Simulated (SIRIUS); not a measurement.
## CdF2: 7 runs along one coordinate

System: CdF2 (3 atoms in the cell).
Method: Kohn-Sham DFT of a periodic cell, PBEsol, dojo-sr-pbesol-0.4.1-standard, no spin polarisation (SIRIUS 7.12.0).

The 7 runs differ only in the geometry, by an even scaling of the cell at fixed fractional positions. The structure derives from an entry of the Crystallography Open Database.

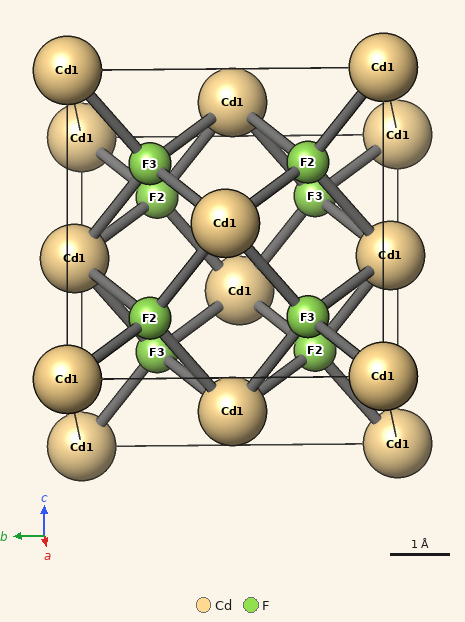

Figure 1. The structure of run 4 (ball-and-stick view of the cell 4 times as large as that of the calculation, set on its symmetry axes, seen at an oblique angle; atoms are numbered from 1 in the order of the input). An atom can appear more than once, as a periodic image.

## Input of run 4
```
{
  "control": {
    "processing_unit": "cpu",
    "verbosity": 2,
    "num_bands_to_print": 26,
    "print_forces": true,
    "print_stress": true
  },
  "parameters": {
    "electronic_structure_method": "pseudopotential",
    "xc_functionals": ["XC_GGA_X_PBE_SOL", "XC_GGA_C_PBE_SOL"],
    "gk_cutoff": 10.1,
    "pw_cutoff": 20.2,
    "ngridk": [9, 9, 9],
    "shiftk": [0, 0, 0],
    "smearing": "fermi_dirac",
    "smearing_width": 0.0018374661,
    "num_bands": 26,
    "num_mag_dims": 0,
    "num_dft_iter": 100,
    "energy_tol": 1e-08,
    "density_tol": 1e-06
  },
  "iterative_solver": {
    "type": "davidson",
    "min_tolerance": 1e-10
  },
  "mixer": {
    "type": "anderson",
    "beta": 0.7,
    "max_history": 8
  },
  "settings": {
    "tol_ne": 1e-10,
    "pseudo_grid_cutoff": 6.5
  },
  "unit_cell": {
    "lattice_vectors": [
      [0.0, 5.090922179742, 5.090922179742],
      [5.090922179742, 0.0, 5.090922179742],
      [5.090922179742, 5.090922179742, 0.0]
    ],
    "atom_coordinate_units": "lattice",
    "atom_types": ["Cd", "F"],
    "atom_files": {
      "Cd": "Cd.json",
      "F": "F.json"
    },
    "atoms": {
      "Cd": [
        [0.0, 0.0, 0.0]
      ],
      "F": [
        [0.75, 0.75, 0.75],
        [0.25, 0.25, 0.25]
      ]
    }
  }
}
```

Command:
```bash
upf_to_json Cd.upf
upf_to_json F.upf
OMP_NUM_THREADS=4 sirius.scf --input=sirius.json --output=out.json --task=0
```

Lattice vectors (Å) and fractional positions of run 4:
```
   0.000000    2.694000    2.694000
   2.694000    0.000000    2.694000
   2.694000    2.694000    0.000000
Cd  0.000000  0.000000  0.000000
F   0.750000  0.750000  0.750000
F   0.250000  0.250000  0.250000
```

Run 6 differs from it as follows:
```diff
-      [0.0, 5.090922179742, 5.090922179742],
-      [5.090922179742, 0.0, 5.090922179742],
-      [5.090922179742, 5.090922179742, 0.0]
+      [0.0, 5.157915680538, 5.157915680538],
+      [5.157915680538, 0.0, 5.157915680538],
+      [5.157915680538, 5.157915680538, 0.0]
```

## Results, with one run withheld

| run | volume per atom (Å³) | free energy per atom, from the lowest run given (meV) | pressure (GPa) | gap on the mesh (eV) |
| --- | --- | --- | --- | --- |
| 1 | 12.253 | 16.11 | 7.31 | 3.20 |
| 2 | 12.513 | 6.49 | 4.44 | 3.13 |
| 3 | 12.774 | 1.29 | 1.89 | 3.05 |
| 4 | 13.035 | 0.00 | −0.38 | 2.98 |
| 5 | 13.295 | 2.20 | −2.40 | 2.91 |
| 6 | 13.556 | ? | ? | ? |
| 7 | 13.817 | 15.55 | −5.79 | 2.78 |

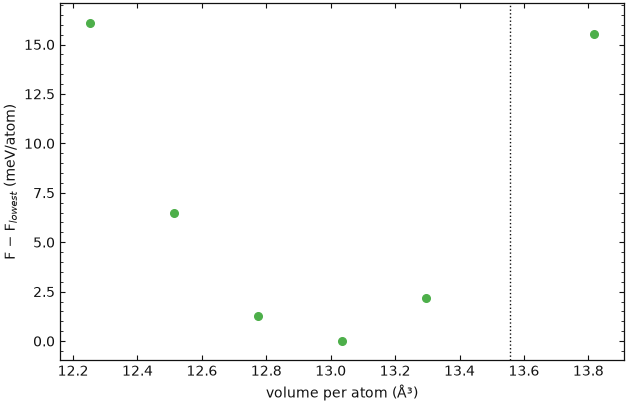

Figure 2. Free energy per atom of the runs given; the dotted line marks run 6.

What should run 6 give?

A cubic polynomial in V^(−2/3) (the Birch–Murnaghan form), fitted to the 6 runs given, misses them by at most 0.01 meV per atom. With x = V^(−2/3) − 0.18151 Å⁻², it reads F = 0.068095 + 360.09 x + 3.0415e+05 x² + 8.1147e+05 x³ (meV per atom). At run 6 it gives 7.50 meV per atom, and the run itself gives 7.50. The slope of the fit gives a pressure −dF/dV of −4.13 GPa there, and the run prints −4.19 GPa. The two needn't agree exactly: the fit is approximate, and the printed stress carries an error of its own. The fit has its minimum at 12.995 Å³ per atom, where V d²F/dV² gives 109 GPa: the bulk modulus at this level, since symmetry fixes the shape and the positions. The gap on the mesh goes, without turning, from 3.20 eV in run 1 to 2.78 eV in run 7; run 6 has 2.85 eV. These are gaps of this functional on this mesh, which can miss the band edges; they aren't the measured gap.

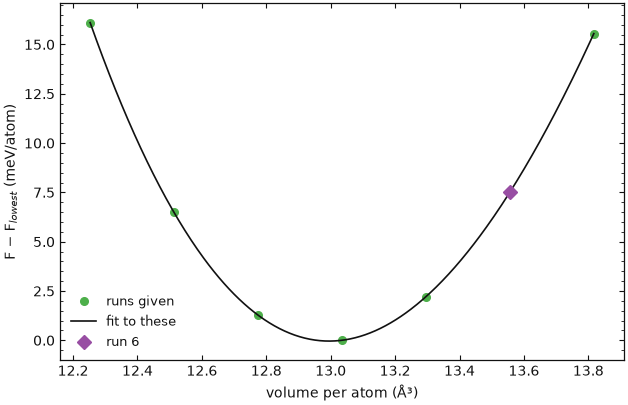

Figure 3. The fit and the withheld run.

## Some lines of the output (run 6)
```
[...]
[find] Efermi                         :       0.27115450
[find] Total energy                   :    -224.39335417 (Ha),    -448.78670834 (Ry)
[find] Free energy (E-TS)             :    -224.39335417 (Ha),    -448.78670834 (Ry)
[find] band gap (eV)                  :       2.84739257
[find] Efermi                         :       0.27082486
[find] band gap (eV)                  :       2.84744411
[find] Efermi                         :       0.27082474
[find] band gap (eV)                  :       2.84744784
[find] Efermi                         :       0.27082507
[find] band gap (eV)                  :       2.84746290
[find] Efermi                         :       0.27082515
[find] band gap (eV)                  :       2.84744917
[find] Efermi                         :       0.27082489
[find] band gap (eV)                  :       2.84745268
```

Timing: 7 timed runs behind this (PBEsol single point; inputs of 3 atoms) took 32 to 65 s of wall time each (median 44 s), on 4 threads of Intel Xeon Platinum 8375C (Ice Lake). The hosts were shared, so the times are rough.
